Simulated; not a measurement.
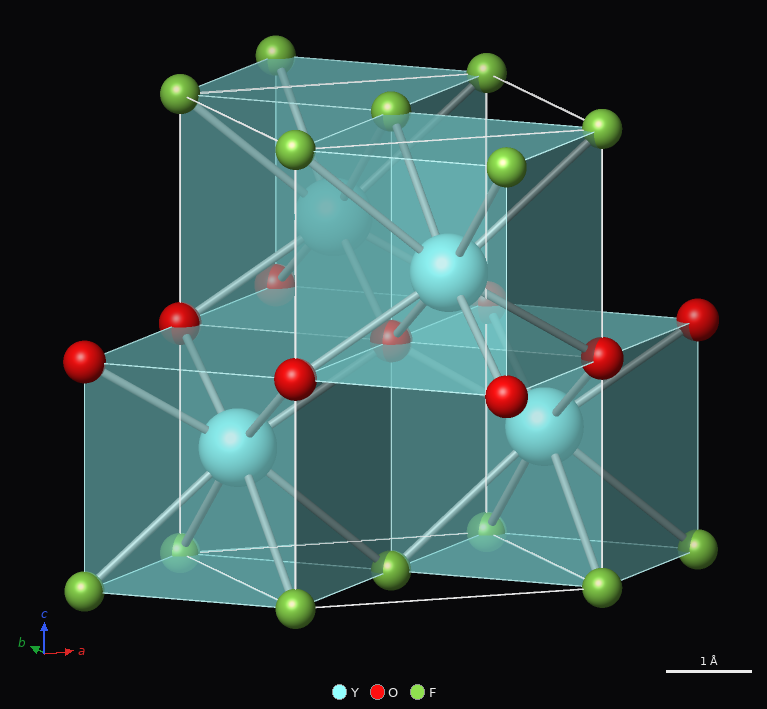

Figure: polyhedral view slightly off an axis. Thin lines show the conventional unit cell, with boundary atoms drawn in all their periodic places. Some neighbours outside the box are added. Cell: a = 3.86 Å, b = 3.86 Å, c = 5.50 Å, α = 90.00°, β = 90.00°, γ = 90.00°.

The cell started as a structure listed in the Materials Project. Earlier steps of the study may have refined or changed the cell and positions. It went into a calculation with the program.

Question: State composition, symmetry and coordination.

Answer: Chemical formula YOF. Its lattice is primitive tetragonal, its space group P4/nmm (No. 129). The cell comprises 2 formula units: 2 Y, 2 O, 2 F. About every Y there are four O and four F in a distorted cubic arrangement (about 2.2 Å to O, 2.5 Å to F). O bonds to four Y in a distorted tetrahedral arrangement at about 2.2 Å. The neighbours of F are four Y in a distorted tetrahedral arrangement at about 2.5 Å. The bonds build a three-dimensional framework.

The calculation used DFT PBEsol, scalar-relativistic, plane waves, PAW, with a cutoff energy of 420 eV, a 6×6×4 grid in reciprocal space, Gaussian smearing of 0.02 eV, no spin polarisation.

Question: Is it conducting or gapped at this level?

Answer: An insulator at this level, with a gap of 4.87 eV, indirect.

Question: Predict the Bader charges.

Answer: Y +2.21 e; O -1.37 e; F -0.84 e.

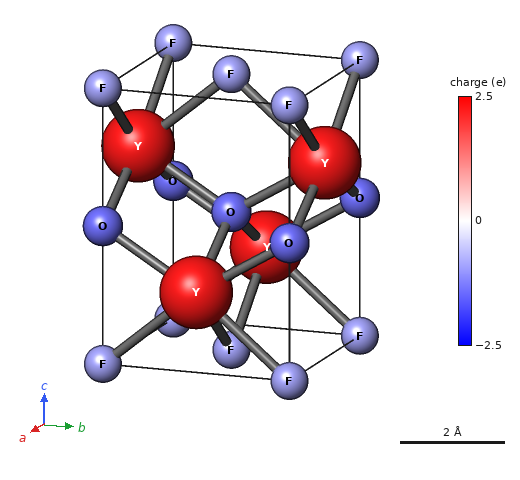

The atoms coloured by those charges. The run's cell of 6 atoms is drawn.

Question: Do the forces and the stress vanish for this geometry?

Answer: No. The largest force is 0.09 eV/Å, on Y. The pressure is -5.0 GPa, so the cell would contract.

Time and hardware: the PBEsol single point behind this (6 atoms in its input) needed 32 s of wall time on one thread of Intel Xeon 6975P-C (Granite Rapids), with a peak memory of 0.52 GiB. Launch command: `dft run input.yaml --threads 1 --pin off --max-ram 2560MiB --backend cpu --events-out ev --progress --plain --runs-dir out`. The host was shared, and the program was a development build.
